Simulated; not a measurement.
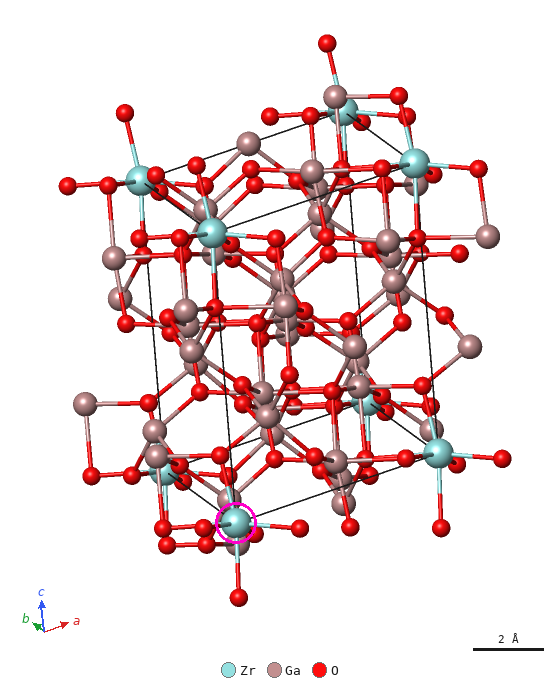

Structure drawing (ball-and-stick), viewed slightly off an axis. Lines trace the edges of the simulation cell. The bonded neighbours beyond the faces are included.

Lattice: a = 7.54 Å, b = 7.65 Å, c = 8.42 Å, α = 72.48°, β = 75.38°, γ = 67.31°.

Bonds shown: Ga–O up to 2.32 Å, O–Zr up to 3.13 Å (cut-off distances).

The composition is ZrGa$_{15}$O$_{24}$.

How far does the bonding extend?

The bonds build a three-dimensional framework.

Describe the circled atom and its bonds.

It is the only zirconium atom in the cell, bonded to six O in a distorted octahedral arrangement at about 2.0 to 2.2 Å.

It goes back to a structure listed in the Materials Project, repeated into a supercell with a point defect put in. The atoms were relaxed in a fixed cell with the program, DFT PBEsol, scalar-relativistic, plane waves, PAW.

Cost: a run of the PBEsol relaxation behind this (40 atoms in its input) needed 2 min of wall time on 8 threads of Arm Neoverse V2, with a peak memory of 3.6 GiB. The host was shared with other jobs. The program was a development build.
